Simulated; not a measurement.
System: monoclinic ZrO₂, space group P2_1/c, 12 atoms in the cell. The cell is scaled at fixed shape and fractional positions. At 11.73 Å³/atom, a = 5.15 Å, b = 5.20 Å, c = 5.32 Å, α = 90.00°, β = 99.16°, γ = 90.00°. Level of theory: PBE, JTH PAW, no spin polarisation, no spin-orbit coupling, 5×5×5 k mesh, 1380 eV cutoff, Fermi-Dirac smearing of 0.05 eV.

At 11.73 Å³/atom the lowest conduction levels at the points plotted lie 4.03 eV (Γ) and 3.69 eV (the mesh minimum) above the valence top at Γ.

### How does each level move from 11.03 Å³/atom to 12.43 Å³/atom?

Γ falls by 0.48 eV and the mesh minimum falls by 0.45 eV. Straight lines against ln V have slopes of −3.9 eV at Γ and −3.7 eV at the mesh minimum.

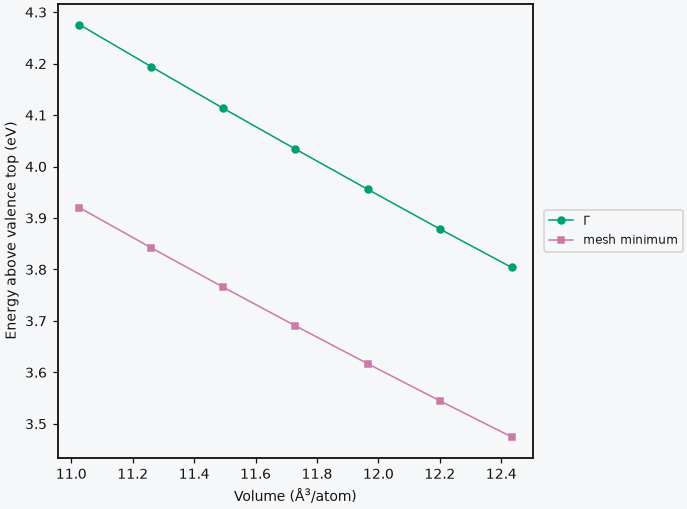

Lowest conduction level at Γ, counted from the valence-band top at Γ, and the lowest one over the whole k mesh (the mesh minimum, which lies off that point).

| volume | Γ (eV) | mesh minimum (eV) | pressure (GPa) |
| --- | --- | --- | --- |
| 11.03 Å³/atom | 4.28 | 3.92 | 21.6 |
| 11.26 Å³/atom | 4.19 | 3.84 | 15.3 |
| 11.50 Å³/atom | 4.11 | 3.77 | 9.7 |
| 11.73 Å³/atom | 4.03 | 3.69 | 4.6 |
| 11.96 Å³/atom | 3.96 | 3.62 | 0.0 |
| 12.20 Å³/atom | 3.88 | 3.55 | −4.2 |
| 12.43 Å³/atom | 3.80 | 3.47 | −7.9 |

LDA, GGA and most meta-GGA functionals understate gaps.

Wall time of the runs with 12 atoms in the input: PBE single point (6 runs), 47 to 79 s each on 2 threads of Arm Neoverse V1; PBE band structure, 2.4 min on 4 threads of AMD EPYC 7R43 (Zen 3). The times give a sense of scale, and aren't a controlled comparison. The hosts were shared with other jobs. The program was a development build.
